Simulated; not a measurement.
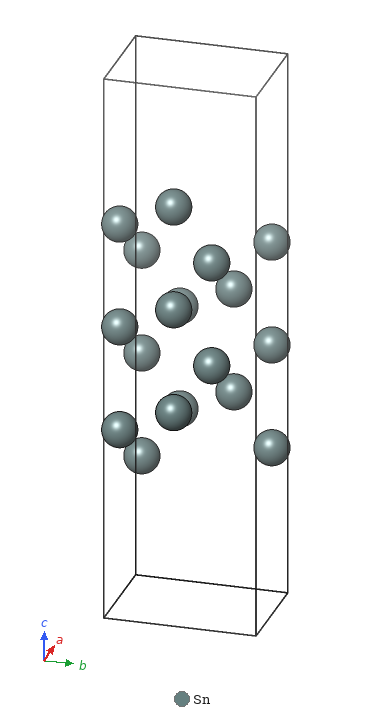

Structure drawing (spheres-only), viewed from a general direction. The simulation cell is outlined; an atom on or near a face, edge or corner is repeated at each equivalent position. Cell: a = 4.626 Å, b = 6.542 Å, c = 24.251 Å, α = 90.00°, β = 90.00°, γ = 90.00°.

The element is tin. The cell holds ten atoms. Sn takes three kinds of site: four a cell with three Sn in a trigonal pyramidal arrangement at about 2.8 Å; four a cell with four Sn in a tetrahedral arrangement at about 2.8 Å; two a cell with four Sn in a tetrahedral arrangement at about 2.8 Å.

The model was built from a structure based on an entry of the Crystallography Open Database, from which, or from its relaxed cell, a slab was cut. Earlier steps of the study may have refined or changed the cell and positions. It was set up as input for a calculation with the program.

Run time: the PBEsol single point behind this (10 atoms in its input) lasted 0.02 s of wall time on one thread of Arm Neoverse V2. The host was shared, so the time is rough. The program was a development build.
